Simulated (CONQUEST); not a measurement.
## A series of single points on As

System: As (8 atoms in the cell).
Method: Kohn-Sham DFT of a periodic cell, PBEsol, PseudoDojo NC PBEsol, no spin polarisation (CONQUEST 1.3).

The 7 runs differ only in the geometry, by an even scaling of the cell at fixed fractional positions. The structure derives from an entry of the Crystallography Open Database.

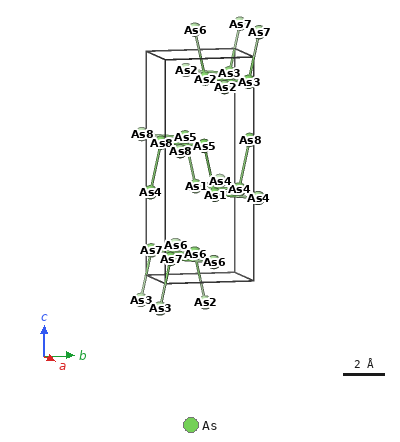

Figure 1. The structure of run 4 (ball-and-stick view of the cell of the calculation, seen slightly off an axis; neighbours outside the cell are drawn fainter; atoms are numbered from 1 in the order of the input). An atom can appear more than once, as a periodic image.

### Input of run 4
```
IO.Title As
IO.Coordinates coords.dat
IO.FractionalAtomicCoords T
IO.Iprint 2
IO.Iprint_init 1
General.NumberOfSpecies 1
General.PseudopotentialType hamann
AtomMove.TypeOfRun static
AtomMove.FullStress T
Grid.PointsAlongX 36
Grid.PointsAlongY 48
Grid.PointsAlongZ 108
DM.SolutionMethod diagon
Diag.MPMesh T
Diag.GammaCentred T
Diag.MPMeshX 7
Diag.MPMeshY 6
Diag.MPMeshZ 3
Diag.kT 0.00183747
minE.SCTolerance 1e-6
SC.MaxIters 100
IO.AtomChargeOutput T
%block ChemicalSpeciesLabel
1 74.920 As
%endblock
```

Command:
```bash
OMP_NUM_THREADS=1 Conquest
```

Lattice vectors (Å) and fractional positions of run 4:
```
   3.650000    0.000000    0.000000
   0.000000    4.470000    0.000000
   0.000000    0.000000   11.000000
As  0.000000  0.560000  0.390000
As  0.500000  0.560000  0.890000
As  0.000000  0.940000  0.890000
As  0.500000  0.940000  0.390000
As  0.000000  0.440000  0.610000
As  0.500000  0.440000  0.110000
As  0.000000  0.060000  0.110000
As  0.500000  0.060000  0.610000
```

Run 2 has the same physical settings and fractional positions; its lattice vectors (Å) are:
```
   3.600670    0.000000    0.000000
   0.000000    4.409587    0.000000
   0.000000    0.000000   10.851333
```

### Results, with one run withheld

| run | volume per atom (Å³) | free energy per atom, from the lowest run given (meV) | pressure (GPa) |
| --- | --- | --- | --- |
| 1 | 21.088 | 41.59 | 7.39 |
| 2 | 21.536 | ? | ? |
| 3 | 21.985 | 11.19 | 3.58 |
| 4 | 22.434 | 3.36 | 1.98 |
| 5 | 22.882 | 0.00 | 0.41 |
| 6 | 23.331 | 0.78 | −1.03 |
| 7 | 23.780 | 5.37 | −2.29 |

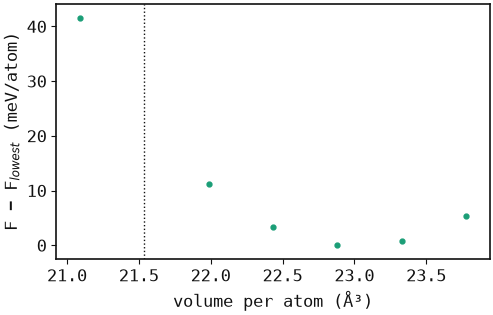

Figure 2. Free energy per atom of the runs given; the dotted line marks run 2.

What should run 2 give?

A cubic polynomial in V^(−2/3) (the Birch–Murnaghan form), fitted to the 6 runs given, misses them by at most 0.01 meV per atom. With x = V^(−2/3) − 0.12527 Å⁻², it reads F = 2.0397 + 2618.2 x + 7.6422e+05 x² − 3.5662e+06 x³ (meV per atom). At run 2 it gives 23.82 meV per atom, and the run itself gives 23.75. The slope of the fit gives a pressure −dF/dV of 5.41 GPa there, and the run prints 5.37 GPa. The fit has its minimum at 23.019 Å³ per atom, where V d²F/dV² gives 73.9 GPa. Cell shape and fractional positions are held, so this is the stiffness under even scaling; the relaxed bulk modulus wasn't computed.

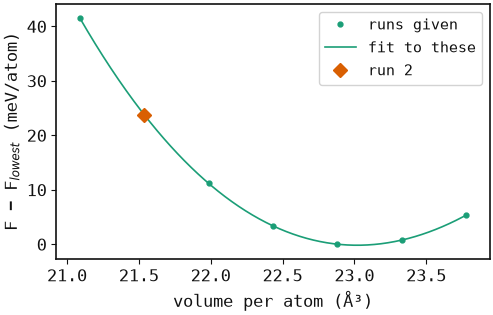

Figure 3. The fit and the withheld run.

### Some lines of the output (run 2)
```
[...]
          DFT Total Energy                 :      -847.344006160296431 Ha
          Free Energy (E-TS)               :      -847.352500025112818 Ha
          DFT Total Energy                 :      -847.349504380921303 Ha
          Free Energy (E-TS)               :      -847.351171417792557 Ha
          DFT Total Energy                 :      -847.349473358581008 Ha
          Free Energy (E-TS)               :      -847.350615649517067 Ha
          DFT Total Energy                 :      -847.350430014171025 Ha
          Free Energy (E-TS)               :      -847.350611955884347 Ha
          DFT Total Energy                 :      -847.350434159930842 Ha
          Free Energy (E-TS)               :      -847.350612070149623 Ha
          DFT Total Energy                 :      -847.350434575837426 Ha
      | Free Energy as E-TS      =      -847.350612070149623 Ha
      |* DFT total energy        =      -847.350434575837426 Ha
    force: Average pressure:      5.37294752 GPa
```

Notes: With a small basis of atomic orbitals these values can differ much from converged plane-wave results.

Run times: 7 timed runs behind this (PBEsol equation of state) took 75 to 79 s of wall time each (median 75 s), on one thread of Intel Xeon Platinum 8488C (Sapphire Rapids). The hosts were shared with other jobs.
